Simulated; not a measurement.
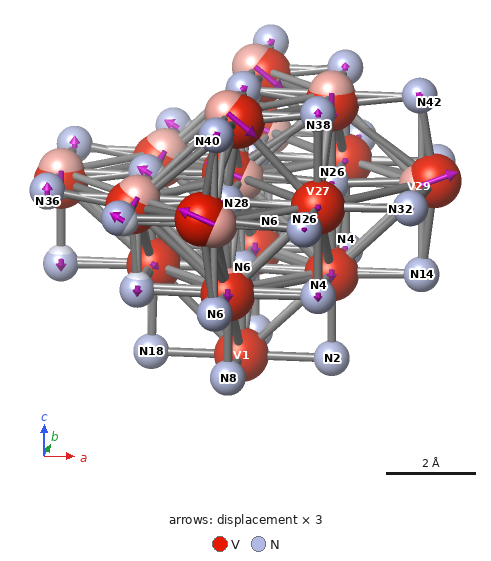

A constrained relaxation of a slab of composition VN (cut from the Fm-3m phase). The starting structure is drawn faded, the final one solid; purple arrows show the displacements, 3 times their true length.

A ball-and-stick model of the atoms within 5.0 Å of the atom that moves most (axes of the 1 × 2 repeat of the cell, outlined in the plane, without the vacuum (origin shifted)), seen from a free direction.

Case: stripe over 1.5 of 3 cells, two steps. 12 atoms are held fixed.

Method: DFT PBE, scalar-relativistic, plane waves, PAW. Set-up: plane-wave cutoff 420 eV; k-point mesh 3 × 8 × 1; occupations gaussian; smearing width 0.1 eV; no spin polarisation; dipole correction; atoms relaxed in a fixed cell; force threshold 0.02 eV/Å; at most 45 steps.

### Which element moves most?

Vanadium: up to 0.30 Å, against 0.13 Å for nitrogen.

### Describe the change and its energy.

The largest moves, 0.30 Å, are those of V atoms. By element the largest moves are V 0.30 Å, N 0.13 Å. The cell doesn't change. Among the contacts that change: V–V 2.911 → 3.257 Å, N–V 2.058 → 2.342 Å, V–V 2.911 → 3.183 Å, V–V 2.911 → 2.664 Å. Bond angles that change, for instance: V–N–V 180.0° → 164.6°, V–N–V 180.0° → 165.8°, V–N–V 90.0° → 104.1°. The energy falls by 3.057 eV per cell of the calculation in 7 geometry steps. The largest force component left free by the constraints goes from 3.1 to 0.015 eV/Å.

Cost: a run of the PBE relaxation behind this (42 atoms in its input) took 11 min (wall time) on 4 threads of Arm Neoverse V2, with a peak memory of 4.5 GiB. Command: `dft run input.yaml --threads 4 --pin off --max-ram 11264MiB --backend cpu --events-out ev --progress --plain --runs-dir out`. The host was shared with other jobs. The program was a development build.
